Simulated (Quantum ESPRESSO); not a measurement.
## TlBr: band-structure run (part 2 of 2)

The same run, continued: TlBr (Pm-3m, 2 atoms in the cell); Kohn-Sham DFT of a periodic cell, PBE, spin-orbit coupling, PseudoDojo 0.4 FR PBE standard, no spin polarisation (Quantum ESPRESSO 7.5); cutoff 843.55 eV, 7×7×7 k-mesh, fermi-dirac of 0.05 eV. The structure derives from an entry of the Crystallography Open Database.

Geometry of the input (Å; fractional positions):
```
3.9800  0.0000  0.0000
0.0000  3.9800  0.0000
0.0000  0.0000  3.9800
Tl 0.0000  0.0000  0.0000
Br 0.5000  0.5000  0.5000
```

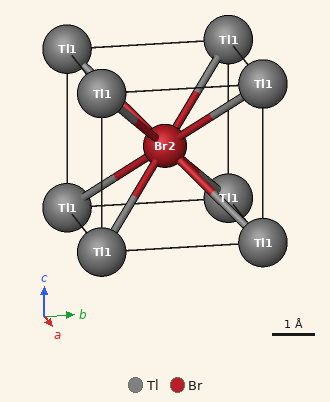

Figure 1. The structure as given in the input (ball-and-stick view of the cell of the calculation, seen slightly off an axis; atoms are numbered from 1 in the order of the input).

**What the program printed, continued**
```
     total energy              =    -152.90942830 Ry
     estimated scf accuracy    <          2.0E-09 Ry

     iteration # 10     ecut=    62.00 Ry     beta= 0.50
     Davidson diagonalization with overlap
     ethr =  1.02E-11,  avg # of iterations =  2.0

     End of self-consistent calculation

          k = 0.0000 0.0000 0.0000 (  3431 PWs)   bands (ev):

    -8.4316  -8.4316  -5.9365  -5.9365  -5.9365  -5.9365  -3.7880  -3.7880
    -3.7880  -3.7880  -3.6687  -3.6687   0.7080   0.7080   3.6264   3.6264
     4.1820   4.1820   4.1820   4.1820  11.0055  11.0055  12.3570  12.3570
    12.3570  12.3570  13.1589  13.1589  13.1589  13.1589  16.5009  16.5009

          k = 0.0000 0.0000 0.1429 (  3531 PWs)   bands (ev):

    -8.3897  -8.3897  -5.9372  -5.9372  -5.9322  -5.9322  -3.7884  -3.7884
    -3.7781  -3.7781  -3.6774  -3.6774   0.5314   0.5314   3.7347   3.7347
     4.2680   4.2680   4.2786   4.2786  10.2719  10.2719  11.8901  11.8901
    12.4848  12.4848  12.8415  12.8415  13.6659  13.6659  17.5762  17.5762

          k = 0.0000 0.0000 0.2857 (  3507 PWs)   bands (ev):

    -8.2921  -8.2921  -5.9388  -5.9388  -5.9238  -5.9238  -3.7911  -3.7911
    -3.7567  -3.7567  -3.6950  -3.6950   0.1485   0.1485   4.0082   4.0082
     4.4735   4.4735   4.6177   4.6177   8.6874   8.6874  11.0973  11.0973
    12.1566  12.1566  12.8440  12.8440  15.4372  15.4372  17.0634  17.0634

          k = 0.0000 0.0000 0.4286 (  3498 PWs)   bands (ev):

    -8.2097  -8.2097  -5.9401  -5.9401  -5.9181  -5.9181  -3.7956  -3.7956
    -3.7407  -3.7407  -3.7065  -3.7065  -0.1441  -0.1441   4.2447   4.2447
     4.6530   4.6530   5.2010   5.2010   7.2864   7.2864  10.5853  10.5853
    11.6335  11.6335  13.2791  13.2791  15.9393  15.9393  17.7829  17.7829

          k = 0.0000 0.1429 0.1429 (  3525 PWs)   bands (ev):

    -8.3515  -8.3515  -5.9354  -5.9354  -5.9289  -5.9289  -3.7839  -3.7839
    -3.7709  -3.7709  -3.6850  -3.6850   0.4564   0.4564   3.5449   3.5449
     4.1860   4.1860   4.6809   4.6809   9.8472   9.8472  11.3161  11.3161
    12.2693  12.2693  13.1236  13.1236  14.3970  14.3970  16.9141  17.6382

          k = 0.0000 0.1429 0.2857 (  3522 PWs)   bands (ev):

    -8.2626  -8.2626  -5.9354  -5.9354  -5.9179  -5.9179  -3.7830  -3.7830
    -3.7472  -3.7472  -3.6996  -3.6996   0.2360   0.2360   3.4963   3.4963
     4.3442   4.3442   4.9960   4.9960   8.6474   8.6474  10.8186  10.8186
    11.9255  11.9255  13.4935  13.4935  15.8085  15.8085  16.7391  16.7391

          k = 0.0000 0.1429 0.4286 (  3504 PWs)   bands (ev):

    -8.1882  -8.1882  -5.9359  -5.9359  -5.9092  -5.9092  -3.7851  -3.7851
    -3.7280  -3.7280  -3.7086  -3.7086   0.0218   0.0218   3.7632   3.7632
     4.4977   4.4977   5.0043   5.0043   7.7921   7.7921  10.4843  10.4843
    11.5918  11.5918  13.6807  13.6807  16.6243  16.6243  17.6092  17.6093

          k = 0.0000 0.2857 0.2857 (  3507 PWs)   bands (ev):

    -8.1950  -8.1950  -5.9327  -5.9327  -5.8996  -5.8996  -3.7733  -3.7733
    -3.7186  -3.7186  -3.7071  -3.7071   0.4178   0.4178   2.9135   2.9135
     4.4084   4.4084   4.8117   4.8117   8.6020   8.6020  10.4772  10.4772
    11.9460  11.9460  14.1591  14.1591  15.8893  15.8893  16.5001  16.5001

          k = 0.0000 0.2857 0.4286 (  3514 PWs)   bands (ev):

    -8.1394  -8.1394  -5.9319  -5.9319  -5.8831  -5.8831  -3.7702  -3.7702
    -3.7128  -3.7128  -3.6897  -3.6897   0.5062   0.5062   2.8989   2.8989
     4.0453   4.0453   4.5796   4.5796   8.7299   8.7299  10.2956  10.2956
    11.9664  11.9664  14.0077  14.0077  16.3135  16.3135  16.4724  16.4724

          k = 0.0000 0.4286 0.4286 (  3498 PWs)   bands (ev):

    -8.0998  -8.0998  -5.9304  -5.9304  -5.8599  -5.8599  -3.7636  -3.7636
    -3.7128  -3.7128  -3.6552  -3.6552   1.1675   1.1675   2.4216   2.4216
     2.9876   2.9876   4.5884   4.5884   9.3962   9.3962  10.3494  10.3494
    12.5181  12.5181  13.3817  13.3817  15.8288  15.8288  15.9623  15.9623

          k = 0.1429 0.1429 0.1429 (  3524 PWs)   bands (ev):

    -8.3158  -8.3158  -5.9320  -5.9320  -5.9264  -5.9264  -3.7736  -3.7736
    -3.7685  -3.7685  -3.6917  -3.6917   0.4339   0.4339   3.5329   3.5329
     3.9158   3.9158   4.9666   4.9666   9.6974   9.6974  11.0863  11.0863
    11.4939  11.4939  14.0198  14.0198  14.2683  14.2683  17.5877  17.5877

          k = 0.1429 0.1429 0.2857 (  3530 PWs)   bands (ev):

    -8.2333  -8.2333  -5.9317  -5.9317  -5.9138  -5.9138  -3.7719  -3.7719
    -3.7441  -3.7441  -3.7035  -3.7035   0.3277   0.3277   3.4171   3.4171
     4.0257   4.0257   5.0669   5.0669   8.8464   8.8464  10.4530  10.4530
    11.5182  11.5182  13.9908  13.9908  15.7322  15.7322  16.7978  16.7978

          k = 0.1429 0.1429 0.4286 (  3495 PWs)   bands (ev):

    -8.1646  -8.1646  -5.9324  -5.9324  -5.9034  -5.9034  -3.7737  -3.7737
    -3.7302  -3.7302  -3.7038  -3.7038   0.1874   0.1874   3.6055   3.6055
     4.2283   4.2283   4.7991   4.7991   8.1816   8.1816   9.9744   9.9744
    11.7779  11.7779  14.0867  14.0867  16.1498  16.1498  17.0108  17.0109

          k = 0.1429 0.2857 0.2857 (  3511 PWs)   bands (ev):

    -8.1662  -8.1662  -5.9290  -5.9290  -5.8994  -5.8994  -3.7609  -3.7609
    -3.7308  -3.7308  -3.7037  -3.7037   0.5343   0.5343   3.0340   3.0340
     4.0309   4.0309   4.7361   4.7361   8.8123   8.8123  10.1573  10.1573
    11.1485  11.1485  14.5981  14.5981  15.8959  15.8959  16.8384  16.8384

          k = 0.1429 0.2857 0.4286 (  3492 PWs)   bands (ev):

    -8.1109  -8.1109  -5.9288  -5.9288  -5.8857  -5.8857  -3.7590  -3.7590
    -3.7305  -3.7305  -3.6854  -3.6854   0.6689   0.6689   2.9887   2.9887
     3.9961   3.9961   4.2798   4.2798   8.6572   8.6572   9.7175   9.7175
    11.5994  11.5994  14.4330  14.4330  15.9003  15.9003  16.1888  16.1888

          k = 0.1429 0.4286 0.4286 (  3510 PWs)   bands (ev):

    -8.0672  -8.0672  -5.9279  -5.9279  -5.8694  -5.8694  -3.7531  -3.7531
    -3.7334  -3.7334  -3.6615  -3.6615   1.3230   1.3230   2.5689   2.5689
     3.0884   3.0884   4.3083   4.3083   8.8764   8.8764   9.8298   9.8298
    11.3114  11.3114  13.9231  13.9231  16.1941  16.1941  16.3907  16.3907

          k = 0.2857 0.2857 0.2857 (  3512 PWs)   bands (ev):

    -8.1001  -8.1001  -5.9246  -5.9246  -5.8958  -5.8958  -3.7573  -3.7573
    -3.7268  -3.7268  -3.7027  -3.7027   0.8397   0.8397   3.2274   3.2274
     3.5434   3.5434   4.4005   4.4005   8.5789   8.5789   9.6514   9.6514
    10.4746  10.4746  15.7533  15.7533  15.7606  15.7606  15.7844  15.7844

          k = 0.2857 0.2857 0.4286 (  3502 PWs)   bands (ev):

    -8.0454  -8.0454  -5.9244  -5.9244  -5.8903  -5.8903  -3.7664  -3.7664
    -3.7270  -3.7270  -3.6867  -3.6867   1.1369   1.1369   3.1004   3.1004
     3.6931   3.6931   3.9049   3.9049   8.0986   8.0986   9.1120   9.1120
    10.5627  10.5627  15.2905  15.2905  15.8832  15.8832  16.6006  16.6006

          k = 0.2857 0.4286 0.4286 (  3494 PWs)   bands (ev):

    -7.9911  -7.9911  -5.9237  -5.9237  -5.8923  -5.8923  -3.7844  -3.7844
    -3.7206  -3.7206  -3.6791  -3.6791   1.7608   1.7608   2.9324   2.9324
     3.3014   3.3014   3.7853   3.7853   7.7817   7.7817   8.7731   8.7731
     9.6129   9.6129  15.4845  15.4845  16.9711  16.9711  17.1595  17.1595

          k = 0.4286 0.4286 0.4286 (  3518 PWs)   bands (ev):

    -7.9270  -7.9270  -5.9220  -5.9220  -5.9120  -5.9120  -3.8214  -3.8214
    -3.6974  -3.6974  -3.6936  -3.6936   2.3093   2.3093   3.1352   3.1352
     3.4501   3.4501   3.4968   3.4968   6.9972   6.9972   8.0494   8.0494
     8.4223   8.4223  17.1858  17.1858  17.6307  17.6307  17.7587  17.7587

     the Fermi energy is     6.1009 ev

!    total energy              =    -152.90942830 Ry
     estimated scf accuracy    <          1.7E-10 Ry
     smearing contrib. (-TS)   =      -0.00000000 Ry
     internal energy E=F+TS    =    -152.90942830 Ry

     The total energy is F=E-TS. E is the sum of the following terms:
     one-electron contribution =     -30.74150938 Ry
     hartree contribution      =      27.96678610 Ry
     xc contribution           =     -48.48970853 Ry
     ewald contribution        =    -101.64499650 Ry

     convergence has been achieved in  10 iterations

     Forces acting on atoms (cartesian axes, Ry/au):

     atom    1 type  1   force =     0.00000000    0.00000000    0.00000000
     atom    2 type  2   force =     0.00000000    0.00000000    0.00000000

     Total force =     0.000000     Total SCF correction =     0.000000

     Computing stress (Cartesian axis) and pressure

          total   stress  (Ry/bohr**3)                   (kbar)     P=       10.36
   0.00007042   0.00000000   0.00000000           10.36        0.00        0.00
   0.00000000   0.00007042   0.00000000            0.00       10.36        0.00
   0.00000000   0.00000000   0.00007042            0.00        0.00       10.36

=------------------------------------------------------------------------------=
   JOB DONE.
=------------------------------------------------------------------------------=
```

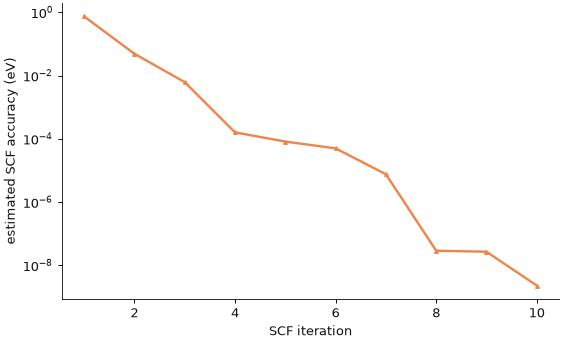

Figure 2. Convergence of the self-consistent field: estimated SCF accuracy against the iteration. The field takes 10 iterations in all.

**Summary**

| quantity | value |
| --- | --- |
| outcome | converged |
| space group (tolerance 0.01 Å) | Pm-3m (221) |
| electrons treated | 20 |
| free energy | −2080.4388 eV |
| Fermi energy of the self-consistent step | 6.101 eV |
| gap on the k-point mesh | 1.80 eV |
| gap on the band path | 1.25 eV |
| pressure | 1.04 GPa |
| largest force (length of the vector) | under 0.001 eV/Å |
| wall time | 2.1 min |
| peak memory | 0.26 GiB |

Hardware: one thread of AMD EPYC 9R14 (Zen 4). The host was shared with other jobs.
